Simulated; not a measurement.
**Run report: TaN, phonon calculation**

The run: phonon calculation of TaN (2 atoms in the cell). Method and program: DFT PBE, scalar-relativistic, plane waves, PAW, no spin polarisation.

The structure derives from an entry of the Crystallography Open Database. It belongs to a series of runs on one base structure; here: zone-centre phonons at -1 GPa. Figures and captions count atoms from 1; the log counts them from 0 in places.

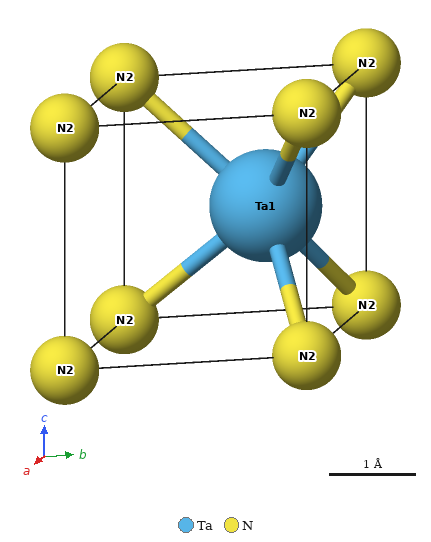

*The input geometry (ball-and-stick view of the cell of the calculation, seen slightly off an axis; atoms are numbered from 1 in the order of the input).*

The input
```yaml
crystal:
  lattice:
    - [2.9535542689, 0.0, 0.0]
    - [-1.4767771345, 2.5578530283, 0.0]
    - [0.0, 0.0, 2.8998756712]
  atoms:
    - { symbol: Ta, position: [0.3333333333, 0.6666666667, 0.5] }
    - { symbol: "N", position: [0.0, 0.0, 0.0] }
basis:
  ecutwfc: 420
kpoints:
  mp_grid: { grid: [18, 18, 14] }
hamiltonian:
  xc: pbe
scf:
  occupations: { method: fermi_dirac, width: 0.15 }
output:
  eigenvalues: true
phonons:
  method: dfpt
  eigenvectors: true
```

Machine: 1 thread of Intel Xeon (Sapphire Rapids), 32 GiB of memory available, shared host.

Launch command:
```bash
dft run input.yaml --threads 1 --pin off --max-ram 3072MiB --backend cpu --events-out ev --progress --plain --runs-dir out
```

The program's output
```
zone centre: on kpoints.mp_grid the ground state, and the responses unless they are solved on pairs of k-points, stand on 728 of the mesh's 4536 k-points, reduced under 4 symmetry operations, with k and −k counted as one. Each operation leaves every solved displacement unchanged or reverses it
Engine: dft, x86_64-unknown-linux-gnu
Pseudopotentials: kind: paw
Pseudopotential: Ta, paw, valence charge 13, recommended cutoff 420 eV (normal), Ta.paw
Pseudopotential: N, paw, valence charge 5, recommended cutoff 420 eV (normal), N.paw
Functional definition: PBE
  parameter kappa = 0.804
  parameter beta = 0.06672455060314922
  exchange = pbe_x(kappa = kappa, mu = beta*pi^2/3)
  correlation = pbe_c(beta = beta)
Crystal: 2 atoms, lattice volume = 21.908 Å³
Basis set: ecut = 420 eV, 405 PW (Γ), exchange–correlation on 40×40×40 points (8 copies of the dense FFT grid, shifted against one another)
Bands: 13, of which v1, the nominal top of the filled ones, is band 9 counted from 1 (8 counted from 0)
Symmetry: 12 space group operations
k-points: 728 of 4536 (irreducible under 4 space group operations, time reversal used)
Non-local potential: Ta, projectors of the file, l = 0: 3, l = 1: 2, l = 2: 2, l = 3: 1
Non-local potential: N, projectors of the file, l = 0: 2, l = 1: 2, l = 2: 1
PAW form: soft (Blöchl's): semilocal exchange-correlation on the pseudo side does not see the compensation charge
PAW one-centre angular grid: Ta, 590 points (default); XC on 64 Gauss nodes
PAW one-centre angular grid: N, 110 points (default); XC on 64 Gauss nodes
Initial density: superposition of atomic densities (neutral atoms: chi_scale 0, normalization atom), corrected by the library's trained network
Initial wavefunctions: pseudopotential atomic-orbital guess
Functional: x = pbe(κ = 0.804, μ = 0.2195149727645171), c = pbe(β = 0.06672455060314922)
SCF iter   1: F=—  HF=-10318.530546 eV  |F-HF|=—  |Δ(HF+E_count)|=         —  Δρ=7.61e-3  dr2=5.31e-3  ethr=1.77e-3  ⟨swp⟩=5.2  Hψ=46540  notcnv=0
preconditioner: auto → none  [metal: Δε(μ)=0.031 eV  Ē_g=10.889 eV  σ=0.150 eV  W_gap=0.05  n_scr=8 (ndim 8)  ℏωp=25.1 eV  f_vac=0.000  D(μ)=0.11/eV (n_scr^D=0)  sad-step TF]
SCF iter   2: F=—  HF=-10318.532030 eV  |F-HF|=—  |Δ(HF+E_count)|=   1.48e-3  Δρ=4.67e-3  dr2=2.60e-3  ethr=2.95e-5  ⟨swp⟩=2.0  Hψ=17392  notcnv=0
SCF iter   3: F=—  HF=-10318.532433 eV  |F-HF|=—  |Δ(HF+E_count)|=   4.03e-4  Δρ=7.39e-4  dr2=4.52e-5  ethr=1.44e-5  ⟨swp⟩=2.4  Hψ=14231  notcnv=0
SCF iter   4: F=—  HF=-10318.532423 eV  |F-HF|=—  |Δ(HF+E_count)|=   9.50e-6  Δρ=1.13e-4  dr2=1.78e-6  ethr=2.51e-7  ⟨swp⟩=2.0  Hψ=15911  notcnv=0
SCF iter   5: F=—  HF=-10318.532422 eV  |F-HF|=—  |Δ(HF+E_count)|=   1.29e-6  Δρ=1.90e-5  dr2=7.19e-8  ethr=9.90e-9  ⟨swp⟩=2.2  Hψ=13105  notcnv=0
SCF iter   6: F=—  HF=-10318.532422 eV  |F-HF|=—  |Δ(HF+E_count)|=   6.63e-9  Δρ=4.25e-6  dr2=2.08e-9  ethr=4.00e-10  ⟨swp⟩=2.3  Hψ=13326  notcnv=0
SCF iter   7: F=—  HF=-10318.532422 eV  |F-HF|=—  |Δ(HF+E_count)|=  4.13e-10  Δρ=4.62e-7  dr2=1.77e-11  ethr=1.15e-11  ⟨swp⟩=2.0  Hψ=15770  notcnv=0
SCF iter   8: F=-10318.532422 eV  HF=-10318.532422 eV  |F-HF|=5.46e-12  |Δ(HF+E_count)|=  1.82e-11  Δρ=4.02e-8  dr2=1.78e-13  ethr=1.00e-12  ⟨swp⟩=5.8  Hψ=37161  notcnv=0
SCF 1 converged in 8 iterations: F = -10318.532422 eV  dr2 = 1.78e-13
  greatest PAW one-centre occupation: 0.999 electrons in one spin orbital (limit 2), on the Ta atom at site 0 (counted from 0), in its partial waves of l = 0
DFPT response loops at Γ: preconditioner auto → Kerker (q_TF=auto, 2.640 Å⁻¹) (partly filled bands, converged f_vac=0.000); β = 1.00, the filter's whole step (`scf.mixing.beta` (0.50) is not read by the response loops under this deck's `scf.mixing.preconditioner`; to damp them name `kerker` or `kerker_dos`, under which they read `scf.mixing.beta`, and type it under 1.00, their step now; both keys bind the ground state too); Broyden in place of MSR1
SCF converged after 8 iterations
Free energy (F): -10318.532422 eV
Harris-Foulkes:  -10318.532422 eV  (|F-HF|=5.46e-12)
Internal energy: -10318.523127 eV  (E = F + TS)
E sigma→0 (E₀):  -10318.527775 eV
Entropy (-TS):   -0.009295 eV (-4.648 meV/atom)
Fermi energy:    19.914957 eV
--- Per-component energies (eV) ---
  E_band       = -58.182576
  E_kinetic    = 498.557140
  E_local      = -614.053626  (includes V_loc(G=0)·N_el)
  E_nonlocal   = 59.540652
  E_hartree    = 206.197063
  E_xc         = -279.757111
  E_vxc        = -282.114576  (∫ρ·V_xc dr)
  E_paw        = -8524.084491  (= ΣΔE_a)
  E_vpaw       = -132.506510  (= ΣTr[D̂ρ^β])
  E_aug_tail   = 0.000214  (compensation charges beyond the density's cutoff)
  E_ewald      = -1664.922968
  E_smearing   = -0.009295  (= −TS)
  E_closure    = 0.000000  (closes the sum)
  Σ components = -10318.532422   (vs F -10318.532422, Δ=0.00e0)
--- Band table (eV; the first three rows and the last of 728) ---
  k-point 0: bands = ["-48.6081", "-14.9579", "-14.7023", "-14.7023", "2.2419", "15.3854", "15.3854", "15.7509", "16.9591", "21.9597", "23.3795", "23.3795", "23.8040"]
  k-point 1: bands = ["-48.6057", "-15.0041", "-14.6986", "-14.6986", "2.3437", "15.3202", "15.4267", "15.4267", "17.3179", "22.1528", "22.6834", "22.6834", "24.3192"]
  k-point 2: bands = ["-48.5993", "-15.1319", "-14.6881", "-14.6881", "2.6352", "14.4566", "15.5438", "15.5438", "18.0470", "21.7968", "21.7968", "22.6602", "24.6604"]
  k-point 727: bands = ["-48.4923", "-15.5822", "-15.3643", "-15.0023", "4.2540", "12.4523", "13.1046", "15.7345", "18.8291", "23.8390", "24.7863", "25.7575", "26.8533"]
--- Phonons (Γ-DFPT): 4 representative perturbations + reference, on 728 of 4536 k-points (Σ response iterations 12) ---
  k mesh reduced under 4 symmetry operations, with k and −k counted as one. Each operation leaves every solved displacement unchanged or reverses it
  ASR residual: 1.204e-4 → 0.000e0 eV/Å²; symmetrization residual: 1.125e-6 eV/Å²
  ASR residual per site (eV/Å²): 1.20e-4 2.86e-5
  Γ frequencies (cm⁻¹): 0.00 0.00 0.00 507.89 507.89 526.66
  non-analytic LO–TO correction: not included (Born effective charges unavailable; polar crystals: no LO–TO splitting at Γ)
```

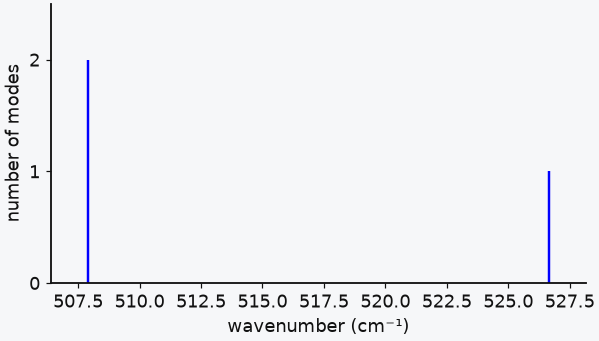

*Optical phonons at the zone centre (no LO–TO term); neighbouring modes closer than 3 cm⁻¹ are counted in one stick.*

3 modes from 508 to 527 cm⁻¹, none imaginary.

Results in brief

- outcome: converged
- space group (tolerance 0.01 Å): P-6m2 (187)
- electrons treated: 18
- free energy: −10318.5324 eV
- Fermi energy: 19.915 eV
- gap on the k-point mesh: none (metallic)
- wall time: 56 s
- peak memory: 0.93 GiB

Remarks

Results are sensitive to the k-point mesh. Spin–orbit coupling is left out, which matters for Ta.
